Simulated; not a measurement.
Band-structure calculation of TaCo2 (part 1 of 2)

- system: TaCo2 (P6₃/mmc, 12 atoms in the cell)
- method: DFT LDA, scalar-relativistic, plane waves, PAW, spin-polarised

The structure comes from a database or a generator, so it may or may not be a known phase. Figures and captions count atoms from 1; the log counts them from 0 in places.

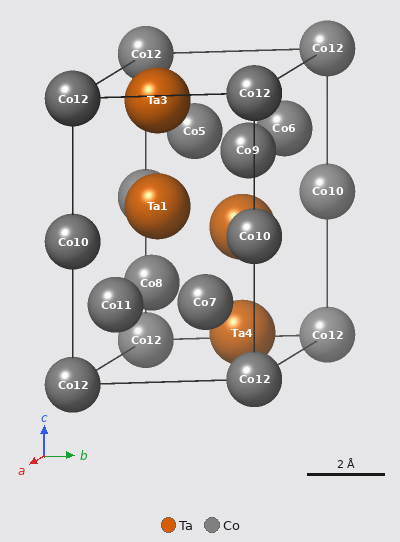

**Figure 1.** The input geometry (spheres-only view of the cell of the calculation, seen slightly off an axis; atoms are numbered from 1 in the order of the input).

The input
```yaml
crystal:
  lattice:
    - [4.7648417427, 0.0, 0.0]
    - [-2.3824208713, 4.1264739942, 0.0]
    - [0.0, 0.0, 7.74299955]
  atoms:
    - { symbol: Ta, position: [0.6666666667, 0.3333333333, 0.5649559572] }
    - { symbol: Ta, position: [0.3333333333, 0.6666666667, 0.4350440428] }
    - { symbol: Ta, position: [0.6666666667, 0.3333333333, 0.9350440428] }
    - { symbol: Ta, position: [0.3333333333, 0.6666666667, 0.0649559572] }
    - { symbol: Co, position: [0.1683817009, 0.3367634019, 0.75], spin: -0.41 }
    - { symbol: Co, position: [0.1683817009, 0.8316182991, 0.75], spin: -0.41 }
    - { symbol: Co, position: [0.8316182991, 0.6632365981, 0.25], spin: -0.41 }
    - { symbol: Co, position: [0.3367634019, 0.1683817009, 0.25], spin: -0.41 }
    - { symbol: Co, position: [0.6632365981, 0.8316182991, 0.75], spin: -0.41 }
    - { symbol: Co, position: [0.0, 0.0, 0.5], spin: -0.77 }
    - { symbol: Co, position: [0.8316182991, 0.1683817009, 0.25], spin: -0.41 }
    - { symbol: Co, position: [0.0, 0.0, 0.0], spin: -0.77 }
basis:
  ecutwfc: 420
kpoints:
  mp_grid: { grid: [12, 12, 6] }
  band_path:
    path:
      - [[0.0, 0.0, 0.0], [0.5, 0.0, 0.0], [0.33333333, 0.33333333, 0.0], [0.0, 0.0, 0.0], [0.0, 0.0, 0.5], [0.5, 0.0, 0.5], [0.33333333, 0.33333333, 0.5], [0.0, 0.0, 0.5]]
      - [[0.5, 0.0, 0.5], [0.5, 0.0, 0.0]]
      - [[0.33333333, 0.33333333, 0.5], [0.33333333, 0.33333333, 0.0]]
    npoints: 10
hamiltonian:
  xc: lda
scf:
  occupations: { method: gaussian, width: 0.1 }
  n_extra_bands: 30
output:
  forces: true
  stress: true
  eigenvalues: true
  populations: true
  dos: { projected: true, de: 0.02, nscf_kmesh: { grid: [15, 15, 8] } }
  bader: false
  write_density: true
  write_potential: true
  elf: true
  volumetric_format: npy
magnetization:
  spin_polarized: true
```

Run on 4 threads of Intel Xeon @ 2.50GHz (Skylake/Cascade Lake), 64 GiB of memory available, shared host.

Command:
```bash
dft run input.yaml --threads 4 --pin off --max-ram 8192MiB --backend cpu --events-out ev --progress --plain --runs-dir out
```

Output
```
scf.n_extra_bands = 30 over 94 filled bands (N_el = 188.0): the run solves 124 bands
Engine: dft, x86_64-unknown-linux-gnu
Pseudopotentials: kind: paw
Pseudopotential: Ta, paw, valence charge 13, recommended cutoff 420 eV (normal), Ta.paw
Pseudopotential: Co, paw, valence charge 17, recommended cutoff 420 eV (normal), Co.paw
Functional definition: SPW92
  exchange = slater_x
  correlation = pw_c
Crystal: 12 atoms, lattice volume = 152.243 Å³
Basis set: ecut = 420 eV, 2971 PW (Γ)
Bands: 124, of which v1, the nominal top of the filled ones, is band 94 counted from 1 (93 counted from 0)
Symmetry: 24 space group operations
Space group: P63/mmc (ITA 194), of the structure as read, at distance tolerance 5.3e-5 Å
Magnetic group: BNS 194.263 (UNI 1493), of the structure as read, at distance tolerance 5.3e-5 Å
k-points: 76 of 864
Non-local potential: Ta, projectors of the file, l = 0: 3, l = 1: 2, l = 2: 2, l = 3: 1
Non-local potential: Co, projectors of the file, l = 0: 3, l = 1: 2, l = 2: 3, l = 3: 1
PAW form: soft (Blöchl's): semilocal exchange-correlation on the pseudo side does not see the compensation charge
PAW frozen core: Ta, regenerated for the run's functional, and the local potential with it (the file was generated under x = pbe(κ = 0.804, μ = 0.2195149727645171), c = pbe(β = 0.06672455060314922))
PAW frozen core: Co, regenerated for the run's functional, and the local potential with it (the file was generated under x = pbe(κ = 0.804, μ = 0.2195149727645171), c = pbe(β = 0.06672455060314922))
PAW one-centre angular grid: Ta, 590 points (default); XC on 64 Gauss nodes
PAW one-centre angular grid: Co, 590 points (default); XC on 64 Gauss nodes
Initial density: superposition of atomic densities (chi_scale 0.1, normalization cell)
Starting moments: Σ|m| = 4 μB on 8 of 12 sites
Initial wavefunctions: pseudopotential atomic-orbital guess
Functional: x = slater, c = lda
SCF iter   1: F=—  HF=-79235.480447 eV  |F-HF|=—  |Δ(HF+E_count)|=         —  Δρ=7.58e-2 (↑5.93e-2 ↓7.58e-2)  dr2=1.59e1  dr2_m=2.41e-1  M=-2.731 μB ∫|m|=3.076 μB  β_m=0.30  ethr=3.10e-3  ⟨swp⟩=4.1  Hψ=54934  notcnv=0  defer=1052
Mixer restart at iter 1: flushing history
preconditioner: auto → Kerker (q_TF=auto, 2.826 Å⁻¹)  [metal: Δε(μ)=0.001 eV  Ē_g=6.647 eV  σ=0.100 eV  W_gap=0.00  n_scr=54 (ndim 8)  ℏωp=28.9 eV  f_vac=0.000  D(μ)=17.46/eV (n_scr^D=244)]
spin=Collinear: Kerker preconditioning applied to the charge; magnetization (m = ρ↑ − ρ↓) channel mixes plain (no charge-response kernel on spin).
SCF iter   2: F=—  HF=-79228.808236 eV  |F-HF|=—  |Δ(HF+E_count)|=    6.67e0  Δρ=2.84e-2 (↑2.84e-2 ↓2.55e-2)  dr2=7.50e0  dr2_m=2.37e-1  M=-2.226 μB ∫|m|=2.691 μB  β_m=0.32  ethr=3.10e-3  ⟨swp⟩=2.0  Hψ=29897  notcnv=0  defer=2866
SCF iter   3: F=—  HF=-79231.753831 eV  |F-HF|=—  |Δ(HF+E_count)|=    2.95e0  Δρ=2.89e-2 (↑2.89e-2 ↓1.96e-2)  dr2=6.36e0  dr2_m=2.61e-1  M=-1.920 μB ∫|m|=2.362 μB  β_m=0.41  ethr=3.10e-3  ⟨swp⟩=2.0  Hψ=20361  notcnv=0  defer=2862
SCF iter   4: F=—  HF=-79235.348229 eV  |F-HF|=—  |Δ(HF+E_count)|=    3.59e0  Δρ=1.85e-2 (↑1.85e-2 ↓9.17e-3)  dr2=2.02e0  dr2_m=1.23e-1  M=-1.375 μB ∫|m|=1.720 μB  β_m=0.62  ethr=3.10e-3  ⟨swp⟩=2.3  Hψ=24561  notcnv=0  defer=2895
SCF iter   5: F=—  HF=-79235.546803 eV  |F-HF|=—  |Δ(HF+E_count)|=   1.99e-1  Δρ=1.29e-2 (↑1.29e-2 ↓1.17e-2)  dr2=6.47e-1  dr2_m=3.68e-3  M=-1.104 μB ∫|m|=1.318 μB  β_m=0.79  ethr=1.07e-3  ⟨swp⟩=2.8  Hψ=28301  notcnv=0  defer=2877
SCF iter   6: F=—  HF=-79235.709069 eV  |F-HF|=—  |Δ(HF+E_count)|=   1.62e-1  Δρ=1.25e-2 (↑1.25e-2 ↓8.03e-3)  dr2=4.68e-1  dr2_m=8.41e-3  M=-1.263 μB ∫|m|=1.475 μB  β_m=0.68  ethr=3.44e-4  ⟨swp⟩=2.1  Hψ=25580  notcnv=0  defer=2859
SCF iter   7: F=—  HF=-79235.716928 eV  |F-HF|=—  |Δ(HF+E_count)|=   7.86e-3  Δρ=9.77e-4 (↑9.32e-4 ↓9.77e-4)  dr2=2.10e-3  dr2_m=3.21e-4  M=-1.233 μB ∫|m|=1.473 μB  β_m=0.75  ethr=2.49e-4  ⟨swp⟩=2.0  Hψ=25167  notcnv=0  defer=2861
SCF iter   8: F=—  HF=-79235.717268 eV  |F-HF|=—  |Δ(HF+E_count)|=   3.40e-4  Δρ=6.97e-4 (↑6.69e-4 ↓6.97e-4)  dr2=4.73e-5  dr2_m=6.25e-4  M=-1.206 μB ∫|m|=1.437 μB  β_m=0.87  ethr=1.11e-6  ⟨swp⟩=2.1  Hψ=34656  notcnv=0  defer=2809
SCF iter   9: F=—  HF=-79235.717338 eV  |F-HF|=—  |Δ(HF+E_count)|=   6.98e-5  Δρ=5.97e-4 (↑1.99e-4 ↓5.97e-4)  dr2=2.15e-4  dr2_m=2.16e-4  M=-1.188 μB ∫|m|=1.410 μB  β_m=0.94  ethr=2.51e-8  ⟨swp⟩=2.0  Hψ=28745  notcnv=0  defer=2809
SCF iter  10: F=—  HF=-79235.717326 eV  |F-HF|=—  |Δ(HF+E_count)|=   1.21e-5  Δρ=4.22e-4 (↑4.22e-4 ↓2.28e-4)  dr2=3.73e-5  dr2_m=1.40e-4  M=-1.158 μB ∫|m|=1.372 μB  β_m=0.97  ethr=2.51e-8  ⟨swp⟩=2.0  Hψ=33376  notcnv=0  defer=2809
SCF iter  11: F=—  HF=-79235.717321 eV  |F-HF|=—  |Δ(HF+E_count)|=   4.99e-6  Δρ=2.64e-4 (↑2.25e-4 ↓2.64e-4)  dr2=6.27e-6  dr2_m=8.19e-5  M=-1.141 μB ∫|m|=1.350 μB  β_m=0.85  ethr=1.98e-8  ⟨swp⟩=2.0  Hψ=29625  notcnv=0  defer=2809
SCF iter  12: F=—  HF=-79235.717312 eV  |F-HF|=—  |Δ(HF+E_count)|=   8.56e-6  Δρ=7.28e-5 (↑7.11e-5 ↓7.28e-5)  dr2=3.09e-5  dr2_m=6.08e-7  M=-1.095 μB ∫|m|=1.293 μB  β_m=0.97  ethr=3.34e-9  ⟨swp⟩=2.0  Hψ=33327  notcnv=0  defer=2809
SCF iter  13: F=—  HF=-79235.717317 eV  |F-HF|=—  |Δ(HF+E_count)|=   4.36e-6  Δρ=2.13e-5 (↑8.45e-6 ↓2.13e-5)  dr2=1.12e-6  dr2_m=1.38e-7  M=-1.086 μB ∫|m|=1.283 μB  β_m=0.97  ethr=3.34e-9  ⟨swp⟩=2.0  Hψ=25977  notcnv=0  defer=2809
SCF iter  14: F=—  HF=-79235.717317 eV  |F-HF|=—  |Δ(HF+E_count)|=   2.16e-7  Δρ=2.57e-5 (↑2.57e-5 ↓2.49e-5)  dr2=2.54e-6  dr2_m=4.86e-8  M=-1.082 μB ∫|m|=1.278 μB  β_m=0.98  ethr=5.98e-10  ⟨swp⟩=2.0  Hψ=31099  notcnv=0  defer=2809
SCF iter  15: F=—  HF=-79235.717317 eV  |F-HF|=—  |Δ(HF+E_count)|=   2.86e-8  Δρ=1.02e-5 (↑7.63e-6 ↓1.02e-5)  dr2=4.23e-7  dr2_m=5.89e-9  M=-1.081 μB ∫|m|=1.277 μB  β_m=0.99  ethr=5.98e-10  ⟨swp⟩=2.0  Hψ=25085  notcnv=0  defer=2809
SCF iter  16: F=—  HF=-79235.717317 eV  |F-HF|=—  |Δ(HF+E_count)|=   7.01e-9  Δρ=1.28e-6 (↑1.28e-6 ↓4.84e-7)  dr2=1.70e-9  dr2_m=9.16e-10  M=-1.079 μB ∫|m|=1.275 μB  β_m=0.95  ethr=2.25e-10  ⟨swp⟩=1.5  Hψ=21967  notcnv=0  defer=2809
SCF iter  17: F=-79235.717317 eV  HF=-79235.717317 eV  |F-HF|=2.44e-8  |Δ(HF+E_count)|=   1.66e-9  Δρ=2.36e-6 (↑2.10e-6 ↓2.36e-6)  dr2=2.63e-8  dr2_m=6.30e-11  M=-1.080 μB ∫|m|=1.276 μB  ethr=1.00e-12  ⟨swp⟩=11.3  Hψ=121876  notcnv=0
SCF 1 converged in 17 iterations: F = -79235.717317 eV  dr2 = 2.63e-8
  greatest PAW one-centre occupation: 1.001 electrons in one spin orbital (limit 2), on the Co atom at site 9 (counted from 0), in its partial waves of l = 1
```

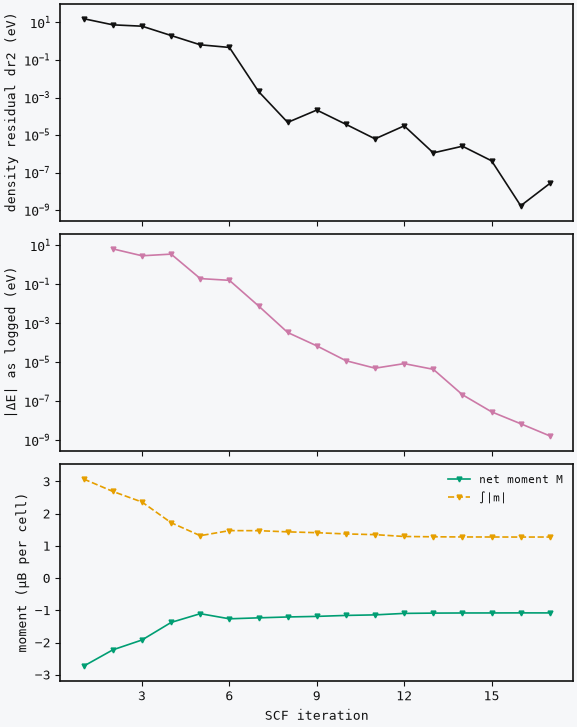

**Figure 2.** Convergence of the self-consistent field: density residual dr2, size of the energy change and magnetic moment against the SCF iteration. The residual falls unevenly and jumps up by a factor of two or more 4 times on the way down. The net moment goes from −2.7 to −1.1 μB per cell.

```
NSCF: frozen V_eff on 93 k-points
NSCF: frozen V_eff on 135 k-points
SCF converged after 17 iterations
Magnetization: -1.0795 μB (93.4602 up, 94.5398 down)
Absolute magnetization: 1.2757 μB (∫|ρ↑−ρ↓|, with the PAW one-centre terms)
Spin contamination: 0.0258 ħ² per cell (⟨S²⟩ above its minimum at these occupations)
Per-site moments (μB) at R_I (Å): [(0.012617473236333174, 1.1467970175470885), (0.012617473236332994, 1.1467970175470885), (0.01261747323633331, 1.1467970175470885), (0.01261747323633298, 1.1467970175470885), (-0.12795903157689154, 0.972635924188801), (-0.12795903157689176, 0.9726359241888007), (-0.12795903157689165, 0.9726359241888007), (-0.12795903157689184, 0.9726359241888007), (-0.12795903157689176, 0.9726359241888007), (-0.19851428814788935, 0.9829488128908911), (-0.12795903157689203, 0.972635924188801), (-0.19851428814788968, 0.9829488128908911)]
Free energy (F): -79235.717317 eV
Harris-Foulkes:  -79235.717317 eV  (|F-HF|=2.44e-8)
Internal energy: -79235.613370 eV  (E = F + TS)
E sigma→0 (E₀):  -79235.665344 eV
Entropy (-TS):   -0.103947 eV (-8.662 meV/atom)
Fermi energy:    19.445584 eV
--- Per-component energies (eV) ---
  E_band       = -2228.011345
  E_kinetic    = 5111.956423
  E_local      = -27486.518550  (includes V_loc(G=0)·N_el)
  E_nonlocal   = 3729.898771
  E_hartree    = 11623.073191
  E_xc         = -2136.376160
  E_vxc        = -2463.926942  (∫ρ·V_xc dr)
  E_paw        = -44201.103429  (= ΣΔE_a)
  E_vpaw       = -4365.554656  (= ΣTr[D̂ρ^β])
  E_aug_tail   = 0.000802  (compensation charges beyond the density's cutoff)
  E_ewald      = -25880.926034
  E_core_change = 4.381616  (= ΣΔE_core)
  E_smearing   = -0.103947  (= −TS)
  E_closure    = 0.000000  (closes the sum)
  Σ components = -79235.717317   (vs F -79235.717317, Δ=0.00e0)
--- Forces (eV/Å), atoms counted from 1 ---
  atom   1  Ta     0.00000000    -0.00000000     0.08689417
  atom   2  Ta    -0.00000000     0.00000000    -0.08689417
  atom   3  Ta     0.00000000    -0.00000000    -0.08689417
  atom   4  Ta    -0.00000000     0.00000000     0.08689417
  atom   5  Co    -0.00000000    -0.18812672     0.00000000
  atom   6  Co    -0.16292252     0.09406336     0.00000000
  atom   7  Co     0.00000000     0.18812672     0.00000000
  atom   8  Co    -0.16292252    -0.09406336     0.00000000
  atom   9  Co     0.16292252     0.09406336     0.00000000
  atom  10  Co     0.00000000     0.00000000     0.00000000
  atom  11  Co     0.16292252    -0.09406336     0.00000000
  atom  12  Co     0.00000000    -0.00000000    -0.00000000
  max |Σ_I F_I| component: 5.55e-17 eV/Å
--- Stress (GPa, compression-positive) ---
      -16.780537       0.000000       0.000000
        0.000000     -16.780537       0.000000
        0.000000       0.000000     -16.263818
  P = ⅓ Tr σ = -16.6083 GPa (-166.083 kbar)
--- Band table (eV; the first three rows and the last of 152) ---
  k-point 0 ↑: bands = ["-74.7165", "-74.6911", "-74.6844", "-74.6590", "-74.6410", "-74.6410", "-74.6410", "-74.6410", "-48.4525", "-48.4282", "-48.3965", "-48.3717", "-38.6954", "-38.6164", "-38.6033", "-38.4358", "-38.4358", "-38.4341", "-38.4241", "-38.4241", "-38.4016", "-38.4016", "-38.3695", "-38.3261", "-38.3261", "-38.2967", "-38.2967", "-38.2790", "-38.2268", "-38.2267", "-38.2225", "-38.2225", "-38.2183", "-38.2183", "-38.2079", "-38.2079", "-15.1225", "-15.1163", "-15.1163", "-15.1090", "-15.0754", "-15.0754", "-14.7513", "-14.7513", "-14.7302", "-14.7082", "-14.7082", "-14.7073", "10.5018", "13.2073", "13.3131", "14.8255", "15.0379", "15.1610", "15.1610", "15.1906", "15.1906", "15.3665", "15.8691", "16.0299", "16.3517", "16.3517", "16.6034", "16.6034", "16.6972", "16.6972", "16.7393", "16.9006", "16.9006", "16.9556", "16.9556", "17.5446", "17.5446", "17.6975", "17.7029", "17.7029", "17.9651", "17.9651", "18.5188", "18.5711", "18.5711", "18.6168", "18.6195", "18.6195", "18.7696", "18.7696", "18.7989", "18.8022", "18.8150", "18.8150", "18.8640", "19.0681", "19.0681", "19.2872", "19.2872", "19.4182", "19.6914", "19.6914", "20.1596", "20.1596", "20.2050", "20.2052", "20.6073", "20.6073", "20.7689", "20.7689", "21.9863", "22.2200", "23.3794", "23.4166", "23.4166", "23.4172", "23.4172", "25.1097", "25.1097", "26.7753", "26.8933", "27.3856", "28.0138", "28.0138", "28.3198", "28.4958", "28.4958", "28.6470"]
```

Time and hardware: the LDA single point behind this (12 atoms in its input) took 3 min (wall time) on 4 threads of Intel Xeon Platinum 8259CL (Skylake/Cascade Lake). The machine was shared with other jobs. The program was a development build.
